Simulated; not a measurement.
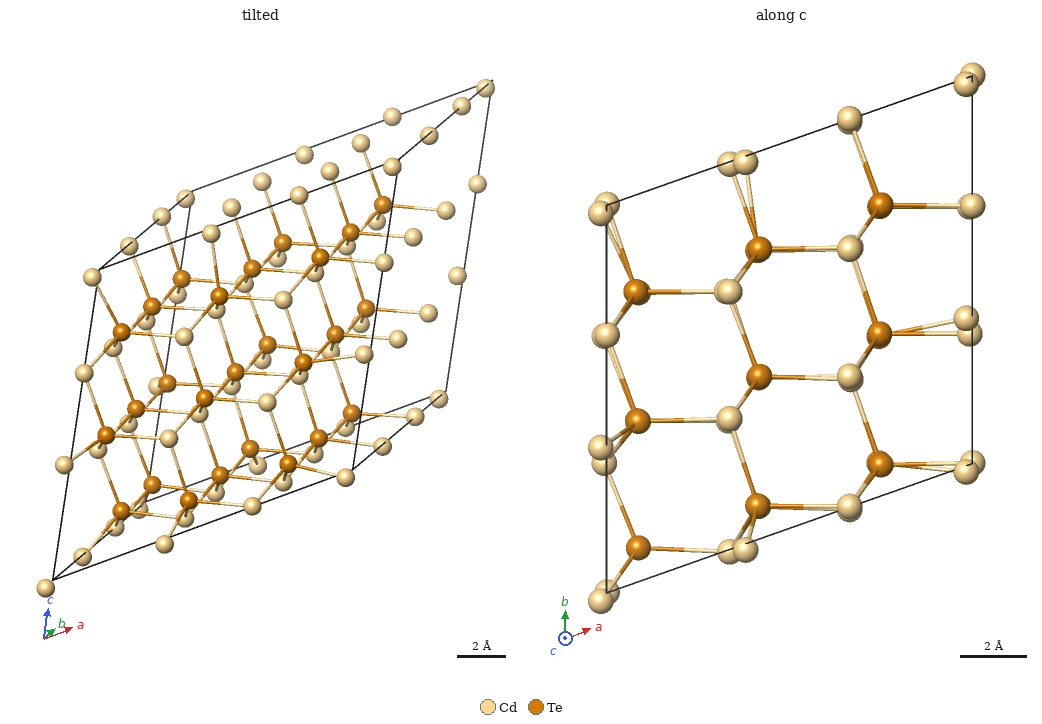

The image is a ball-and-stick drawing of a crystal, viewed slightly off an axis and along the c axis. Lines trace the edges of the simulation cell.

Unit-cell dimensions: a = 13.598 Å, b = 13.598 Å, c = 13.598 Å, α = 60.00°, β = 60.00°, γ = 60.00°.

The composition is Cd₂₇Te₂₆.

What kind of lattice is this?

Answer. Face-centred cubic.

How many neighbours does Te have, and of what kind?

Answer. Each Te has four Cd in a distorted tetrahedral arrangement at about 2.7 to 2.8 Å.

What is the topology of the bonding, in broad terms?

Answer. The bonds build a three-dimensional framework.

The initial geometry was a structure as deposited in the Crystallography Open Database, repeated into a supercell with a point defect put in. The atoms were relaxed in a fixed cell with the program, DFT, PBE, plane-wave PAW, scalar-relativistic.

At this level of theory the run's own cell isn't at rest (compressed, at 5 GPa), so its distances can differ from those at equilibrium, the more so the softer the solid.

Run time: the run behind this (53 atoms in its input) took 8 min of wall time on 4 threads of Arm Neoverse V2, with a peak memory of 6.1 GiB. The command was `dft run input.yaml --threads 4 --pin off --max-ram 10240MiB --backend cpu --events-out ev --progress --plain --runs-dir out`. The host was shared, and the program was a development build.
